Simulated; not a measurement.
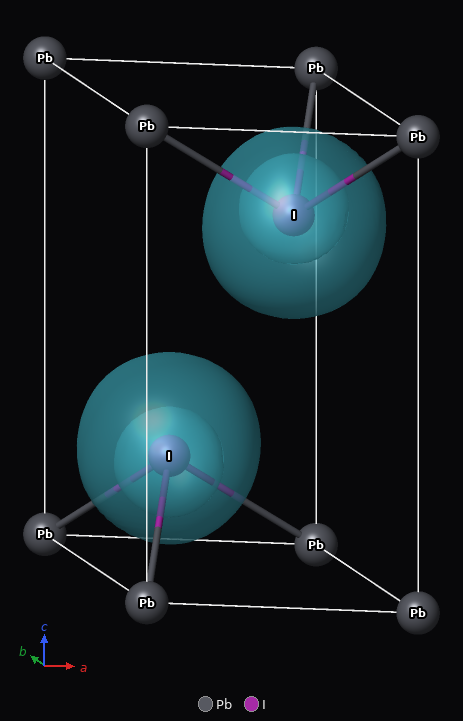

Figure. PbI$_{2}$. Isosurface of the ELF at 0.65 (cyan), seen slightly off an axis. Only the valence region is drawn (cores and ρ < 0.01 e/Å³ removed). Sticks mark near contacts.

Space group P-3m1; changed on purpose from its base cell (volume × 1.10, shape and atoms relaxed).

The calculation used DFT PBE, scalar-relativistic, plane waves, PAW.

Core electrons are frozen (PAW), and the valence fields are smoothed inside the atomic spheres.

```yaml
crystal:
  lattice:
    - [4.68177, 0.00000, 0.00000]
    - [-2.34089, 4.05453, 0.00000]
    - [0.00000, 0.00000, 8.44777]
  atoms:
    - { symbol: Pb, position: [0.00000, 0.00000, 0.00000] }
    - { symbol: I, position: [0.33333, 0.66667, 0.21983] }
    - { symbol: I, position: [0.66667, 0.33333, 0.78017] }
```

Q: What do the ELF domains correspond to?

A: At this value the surface marks out two regions wrapped around I (the valence shell of each), counted in one cell of 3 atoms. Any copies at cell faces, edges or corners count once.

Values along the shortest contacts:
Pb–I (3.28 Å): the ELF is about 0.35 at the midpoint and 0.25 at its lowest between the atoms.

Q: Metal or insulator at this level of theory?

A: It is gapped, with a Kohn–Sham gap of 2.5 eV on the k-point mesh (the band edges may lie off the mesh, which would make the gap smaller).

Cost: the PBE fixed-volume relaxation behind this (3 atoms in its input) needed 34 s on one thread of Intel Xeon Platinum 8259CL (Skylake/Cascade Lake), with a peak memory of 0.51 GiB. The command was `dft run input.yaml --threads 1 --pin off --max-ram 2560MiB --backend cpu --events-out ev --progress --plain --runs-dir out`. The host was shared, and the program was a development build.
